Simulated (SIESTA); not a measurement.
# Li: 7 runs along one coordinate

System: Li (1 atom in the cell).
Method: Kohn-Sham DFT of a periodic cell, PBE, PseudoDojo 0.4 standard, converted to PSML, no spin polarisation (SIESTA 5.4.2).

The 7 runs differ only in the geometry, by an even scaling of the cell at fixed fractional positions. The structure derives from an entry of the Crystallography Open Database.

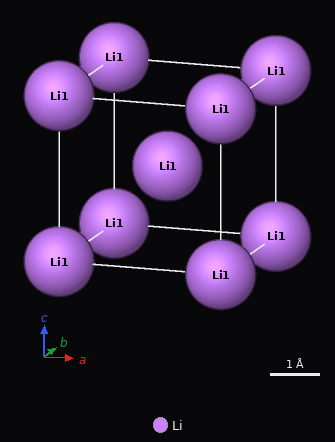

Figure 1. The structure of run 4 (spheres-only view of the cell 2 times as large as that of the calculation, set on its symmetry axes, seen slightly off an axis; atoms are numbered from 1 in the order of the input). An atom can appear more than once, as a periodic image.

## Input of run 4
```
SystemName                      Lithium
SystemLabel                     Li
NumberOfSpecies                 1
NumberOfAtoms                   1
%block ChemicalSpeciesLabel
  1   3 Li
%endblock ChemicalSpeciesLabel

LatticeConstant                 1.0 Ang
%block LatticeVectors
    -1.7546500000     1.7546500000     1.7546500000
     1.7546500000    -1.7546500000     1.7546500000
     1.7546500000     1.7546500000    -1.7546500000
%endblock LatticeVectors
AtomicCoordinatesFormat         Fractional
%block AtomicCoordinatesAndAtomicSpecies
     0.0000000000     0.0000000000     0.0000000000  1  Li
%endblock AtomicCoordinatesAndAtomicSpecies

%block kgrid.MonkhorstPack
   11   0   0  0.0
    0  11   0  0.0
    0   0  11  0.0
%endblock kgrid.MonkhorstPack
XC.Functional                   GGA
XC.Authors                      PBE
PAO.BasisSize                   DZP
PAO.EnergyShift                 0.003 Ry
Mesh.Cutoff                     800 Ry
OccupationFunction              FD
ElectronicTemperature           0.05 eV
MaxSCFIterations                120
SCF.MustConverge                false
SCF.Mixer.Method                Pulay
SCF.Mixer.Weight                0.25
SCF.Mixer.History               8
SCF.DM.Tolerance                5.0e-05
SCF.H.Tolerance                 1.0e-03 eV
WriteForces                     true
Charge.Mulliken                 end
Charge.Hirshfeld                end
Charge.Voronoi                  end
SaveRho                         true
SaveElectrostaticPotential      true
%block PAO.PolarizationScheme
  Li non-perturbative
%endblock PAO.PolarizationScheme
%block PAO.Basis
  Li 3
  n=1 0 2
    2.782 0.000
  n=2 0 2
    9.500 0.000
  n=2 1 1
    9.500
%endblock PAO.Basis
```

Command:
```bash
siesta < Li.fdf > Li.out 2>&1
```

Lattice vectors (Å) and fractional positions of run 4:
```
  -1.754650    1.754650    1.754650
   1.754650   -1.754650    1.754650
   1.754650    1.754650   -1.754650
Li  0.000000  0.000000  0.000000
```

Run 3 has the same physical settings and fractional positions; its lattice vectors (Å) are:
```
  -1.742873    1.742873    1.742873
   1.742873   -1.742873    1.742873
   1.742873    1.742873   -1.742873
```

## Results, with one run withheld

```csv
run,volume per atom (Å³),"free energy per atom, from the lowest run given (meV)",pressure (GPa)
1,20.312,0.00,0.10
2,20.744,0.16,−0.20
3,21.177,?,?
4,21.609,2.63,−0.70
5,22.041,4.85,−0.93
6,22.473,7.62,−1.13
7,22.905,10.92,−1.31
```

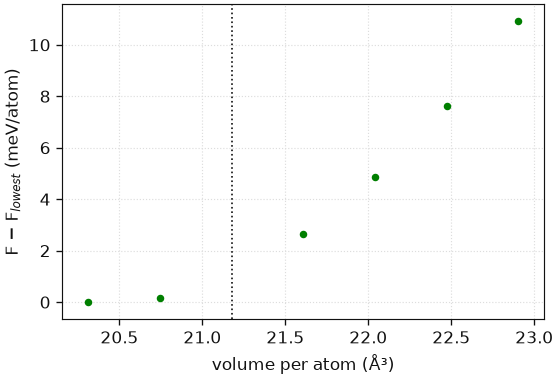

Figure 2. Free energy per atom of the runs given; the dotted line marks run 3.

Estimate the energy of run 3 from the others.

A cubic polynomial in V^(−2/3) (the Birch–Murnaghan form), fitted to the 6 runs given, misses them by at most 0.01 meV per atom. With x = V^(−2/3) − 0.12874 Å⁻², it reads F = 2.815 − 1144 x + 1.1657e+05 x² − 3.4632e+05 x³ (meV per atom). At run 3 it gives 1.06 meV per atom, and the run itself gives 1.05. The slope of the fit gives a pressure −dF/dV of −0.46 GPa there, and the run prints −0.47 GPa. The fit has its minimum at 20.442 Å³ per atom, where V d²F/dV² gives 13.9 GPa: the bulk modulus at this level, since symmetry fixes the shape and the positions.

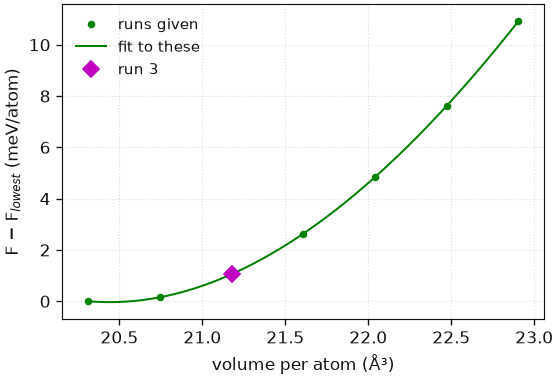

Figure 3. The fit and the withheld run.

## Some lines of the output (run 3)
```
[...]
outcell: Cell volume (Ang**3)        :     21.1767
stepf: Fermi-Dirac step function
siesta: Etot    =      -195.968886
siesta: FreeEng =      -195.972315
        iscf     Eharris(eV)        E_KS(eV)     FreeEng(eV)     dDmax    Ef(eV) dHmax(eV)
siesta: E_KS(eV) =             -195.9690
siesta: E_KS - E_eggbox =      -195.9690
siesta: Etot    =      -195.968973
siesta: FreeEng =      -195.972393
siesta:         Fermi =      -6.248724
siesta: Cell volume =         21.176665 Ang**3
    Orbital volume contribution        =           1.621555 eV
```

Notes: Points of doubt noted for this run: mulliken charges of long orbitals. With a small basis of atomic orbitals these values can differ much from converged plane-wave results.

Run times: 7 timed runs behind this (PBE single point) needed 13 to 17 s of wall time each (median 16 s), on one thread of Arm Neoverse V1. The hosts were shared with other jobs.
